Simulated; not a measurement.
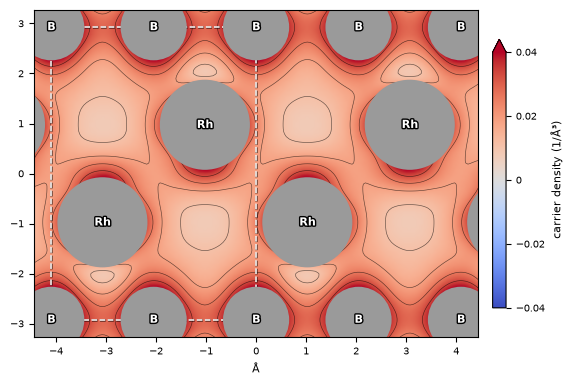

Figure. BRh. Where the extra electron sits when 0.25 electron is added to the 4-atom cell of the calculation (uniform compensating background, atoms fixed); the change of density for each carrier, counted positive where the carrier is: a map on the (110) plane of the conventional cell, with grey discs over the atomic cores. Cores are masked to 0.7 Å (B) and 0.9 Å (Rh).

Space group P6_3/mmc; the calculation finds a residual pressure of about 3 GPa at this fixed cell. The cell comes from a database of computed structures, not from a measurement.

Level of theory: DFT PBE, scalar-relativistic, plane waves, PAW.

Core electrons are frozen (PAW), so the fields are smoothed inside the atomic spheres.

> Where does the doped charge go?

The added electron is spread through the whole cell, and no element is preferred much beyond its share of the volume; the electrons' screening of the uniform background evens it out.
- Over the whole cell, outside the cores, it is densest at the edge of the masked cores of B and Rh.
- The counter-flow of charge adds up to under 0.1 e for each carrier.
- These are shares of the net change, screening included; the states that take the carrier can be more concentrated.
- This is very heavy doping, far beyond the dilute limit.

Time and hardware: of two timed runs behind this (inputs of 4 atoms), the shorter took 50 s of wall time and the longer 51 s, on one thread of Arm Neoverse N1. Launch command: `dft run input.yaml --threads 1 --pin off --max-ram 2560MiB --backend cpu --events-out ev --progress --plain --runs-dir out`. The hosts were shared with other jobs. The program was a development build.
